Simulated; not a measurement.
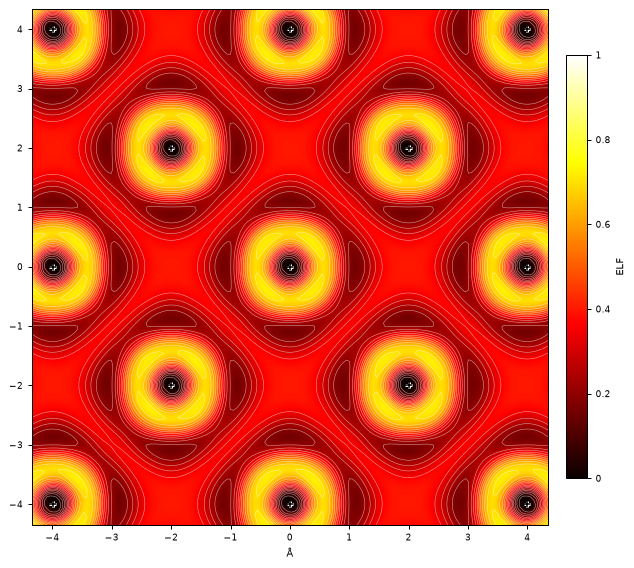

The electron localisation function on a plane through atoms (crosses mark nuclei in the plane).

The calculation used an electronic-structure code, DFT PBEsol, scalar-relativistic, plane waves, PAW.

Candidates:
A. W, a = 4.00 Å, b = 4.00 Å, c = 4.00 Å, α = 90.00°, β = 90.00°, γ = 90.00°. Space group Fm-3m.
B. Al3Ni2, a = 4.00 Å, b = 4.00 Å, c = 4.86 Å, α = 90.00°, β = 90.00°, γ = 120.00°. Space group P-3m1; a cell that goes back to a database of computed crystals (as listed there, or changed since), not necessarily the ambient phase; computed without spin polarisation.
C. Ge, a = 2.81 Å, b = 5.11 Å, c = 2.60 Å, α = 90.00°, β = 90.00°, γ = 90.00°. Space group Cmmm; a structure from a database of computed crystals, not necessarily the ambient phase; changed on purpose from its base cell (strain +0.015 along x and y, -0.015 along z, atoms carried along).

Which system is this?

Answer. Candidate A: W on the (100) plane of the conventional cell, which holds W. W–W (2.83 Å): the ELF is about 0.35 at the midpoint.

Wall time of the runs: PBEsol single point, 24 s on 2 threads; PBEsol cell relaxation (2 runs), 9.3 to 57 s each on one thread. They ran on various Arm Neoverse and Intel Xeon processors. Each time covers all that its run computed. The hosts were shared, and the program was a development build.
